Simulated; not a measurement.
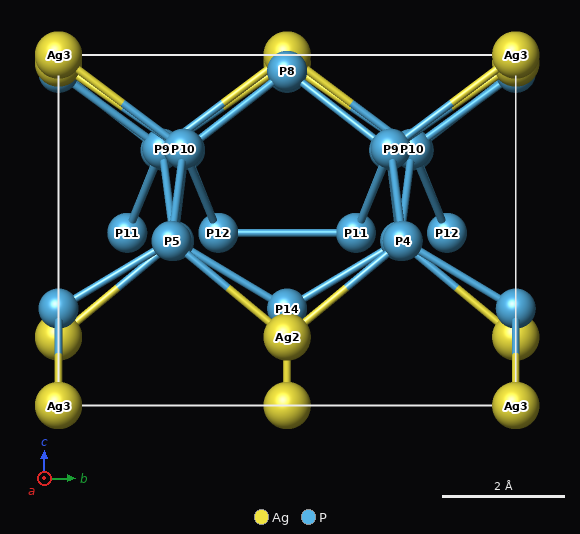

This is the input geometry for a relaxation of crystalline Ag3P11 (built on the database_8 type). A ball-and-stick model of the conventional cell (2 times the calculation's cell), seen along the a axis. Lengths and directions refer to the drawn axes.

Case: structure reported for this formula (Cm, No. 8).

These are results of DFT PBE, scalar-relativistic, plane waves, PAW, not measurements.

Input file:
```yaml
crystal:
  lattice:
    - [6.4995, -3.7775, 0.0]
    - [6.4995, 3.7775, 0.0]
    - [-3.1894, 0.0, 5.79191]
  atoms:
    - { symbol: Ag, position: [0.2904, 0.2904, 0.0227] }
    - { symbol: Ag, position: [0.5892, 0.5892, 0.8044] }
    - { symbol: Ag, position: [0.0, 0.0, 0.0] }
    - { symbol: P, position: [0.2664, 0.7722, 0.5304] }
    - { symbol: P, position: [0.7722, 0.2664, 0.5304] }
    - { symbol: P, position: [0.6094, 0.0554, 0.2718] }
    - { symbol: P, position: [0.0554, 0.6094, 0.2718] }
    - { symbol: P, position: [0.8112, 0.8112, 0.0452] }
    - { symbol: P, position: [0.354, 0.8074, 0.2673] }
    - { symbol: P, position: [0.8074, 0.354, 0.2673] }
    - { symbol: P, position: [0.6133, 0.9141, 0.5074] }
    - { symbol: P, position: [0.9141, 0.6133, 0.5074] }
    - { symbol: P, position: [0.4915, 0.4915, 0.051] }
    - { symbol: P, position: [0.0815, 0.0815, 0.7233] }
basis:
  ecutwfc: 420
kpoints:
  mp_grid: { grid: [4, 4, 6] }
hamiltonian:
  xc: pbe
scf:
  occupations: { method: gaussian, width: 0.02 }
output:
  forces: true
  stress: true
  eigenvalues: true
relax:
  adjacent_minimum: "off"
  f_tol: 0.01
  max_steps: 80
  cell: { stress_tol: 0.05 }
```

Launched with:
```bash
dft run input.yaml --threads 4 --pin off --max-ram 10240MiB --backend cpu --events-out ev --progress --plain --runs-dir out
```

**Where does the relaxation end?**

Over 4 accepted moves (5 points after the start) the energy falls by 70.0 meV per cell of the calculation. Largest force component: 0.38 eV/Å at the start, 0.0063 eV/Å at the end. Pressure: 2.05 GPa at the start and 0.01 GPa at the end. The SCF was repeated once at an unchanged geometry on a basis and grid sized afresh for the cell, which shifted the energy by 1.7 meV per cell of the calculation at most. Ag1 moves most relative to the cell: 0.043 Å roughly along [−1 0 −3]. Largest moves by element: Ag 0.043 Å, P 0.038 Å. The drawn cell changes as follows: a 12.999 → 13.099 Å (+0.8 %), b 7.555 → 7.649 Å (+1.2 %), c 6.612 → 6.668 Å (+0.8 %); the volume changes by +2.9 %. Near-neighbour distances that change, for instance: Ag2–P13 2.504 → 2.544 Å, P4–P7 2.203 → 2.234 Å, Ag2–P4 2.484 → 2.514 Å, P10–P13 2.173 → 2.199 Å. Among the angles between lasting bonds that change: P6–Ag1–P7 110.0° → 112.2°. The space group stays Cm (No. 8). The run took 2.1 min on 4 threads of Intel(R) Xeon(R) Platinum 8259CL CPU @ 2.50GHz (Skylake/Cascade Lake), with other jobs on the host, peak memory 1.2 GiB.

The end point in the same view:

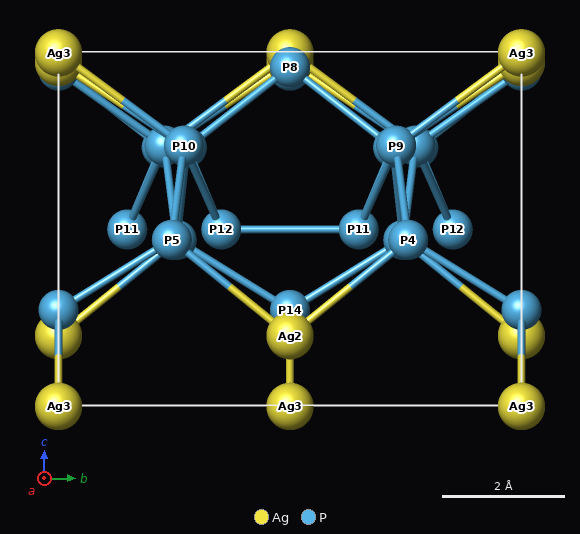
